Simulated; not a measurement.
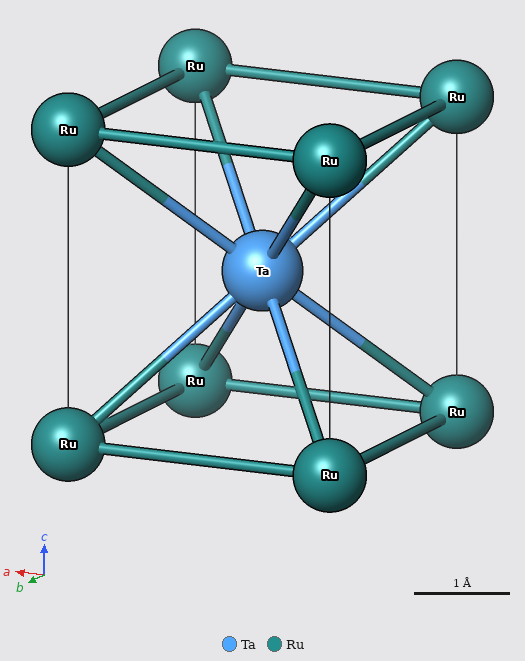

Normal modes of crystalline TaRu, space group P4/mmm (No. 123), at the zone centre. The picture is a ball-and-stick view of the cell of the calculation, seen from a free direction.

Computed with an electronic-structure code, DFT PBE, scalar-relativistic, plane waves, PAW. Settings: plane-wave cutoff 420 eV; k-point mesh 14 × 14 × 12; occupations fermi dirac; smearing width 0.15 eV; no spin polarisation.

The frequencies depend somewhat on the k-mesh and the smearing.

Q: Give the spectrum at this point.

A: The calculation's cell holds 2 atoms, so there are 3 optical modes, in 2 levels. The optical modes span A₂u + E_u. No level is unstable.

| level | symmetry | frequency (cm⁻¹) | activity |
| --- | --- | --- | --- |
| 1 | A₂u | 143 | infrared-active |
| 2 | E_u | 145 | infrared-active |

The crystal is a metal, so free carriers screen the infrared response.

The modes drawn as arrows (one member of each degenerate set):

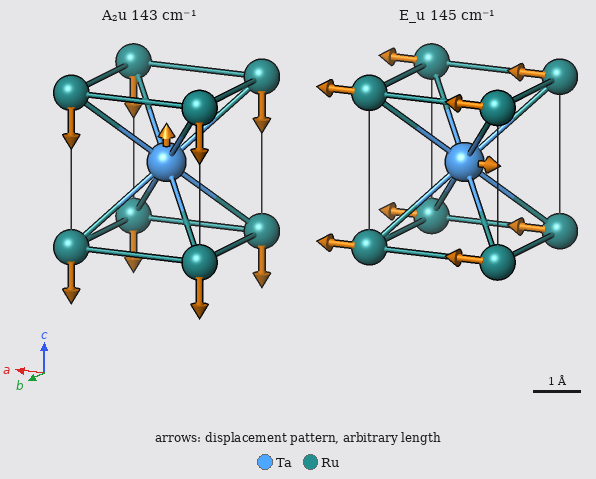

Timing: a run of the PBE phonon calculation behind this took 89 s on one thread of Arm Neoverse V2, with a peak memory of 1 GiB. Launch command: `dft run input.yaml --threads 1 --pin off --max-ram 3072MiB --backend cpu --events-out ev --progress --plain --runs-dir out`. The host was shared with other jobs. The program was a development build.
